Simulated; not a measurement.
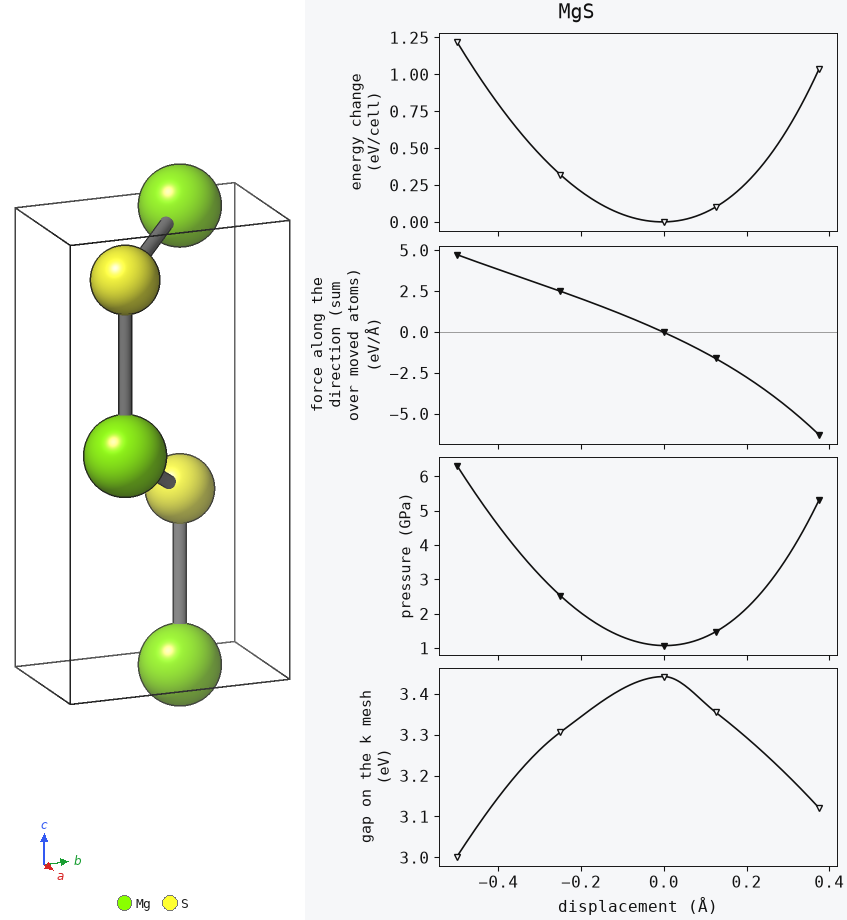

Plotted: energy change, force along the direction (sum over moved atoms), pressure and gap on the k mesh against displacement for MgS, space group P6_3mc (No. 186). The cell is drawn beside the plot.

Structure:
```yaml
crystal:
  lattice:
    - [4.03462, 0.00000, 0.00000]
    - [-2.01731, 3.49409, 0.00000]
    - [0.00000, 0.00000, 6.43229]
  atoms:
    - { symbol: Mg, position: [0.66667, 0.33333, 0.49575] }
    - { symbol: Mg, position: [0.33333, 0.66667, 0.99575] }
    - { symbol: S, position: [0.33333, 0.66667, 0.37924] }
    - { symbol: S, position: [0.66667, 0.33333, 0.87924] }
```

How it was computed, with an electronic-structure code: all atoms of one element of a crystal moved along a line, all else fixed, by plane-wave density functional theory with PAW datasets, free energies less that of the undisturbed cell, pressure positive in compression; scalar-relativistic. Level: PBE, no spin polarisation.

- wave cutoff: 420 eV
- k mesh: 6×6×4
- occupations: Gaussian
- smearing width: 0.05 eV
- k shift: (0, 0, 0) (mesh steps)
- start: as given
- moved element: Mg
- direction: (0, −0.9519, −0.3063) (Cartesian unit vector)

Is the given structure stable along this path?

Answer. Yes: the energy rises on both sides of the starting structure, which is therefore a minimum along this path.

Read off the course of the force along the direction (sum over moved atoms).

Answer. It falls from 4.7 eV/Å at displacement −0.500 Å to −6.3 eV/Å at 0.375 Å, and changes sign near 0.00 Å.

How does the pressure vary with displacement?

Answer. It goes from 6.312 GPa at displacement −0.500 Å to 5.304 GPa at 0.375 Å, not monotonically, with a low of 1.071 GPa at 0.000 Å.

What happens to the gap?

Answer. It stays open and runs from 3.002 eV at displacement −0.500 Å to 3.121 eV at 0.375 Å, with its largest value, 3.442 eV, at 0.000 Å.

Limits of the calculation: reference crystal is not relaxed.

Cost: 5 of the runs behind this (PBE single point; inputs of 4 atoms) took 3 to 10 s of wall time each (median 7 s), on one thread (processor not recorded). The program was a development build.
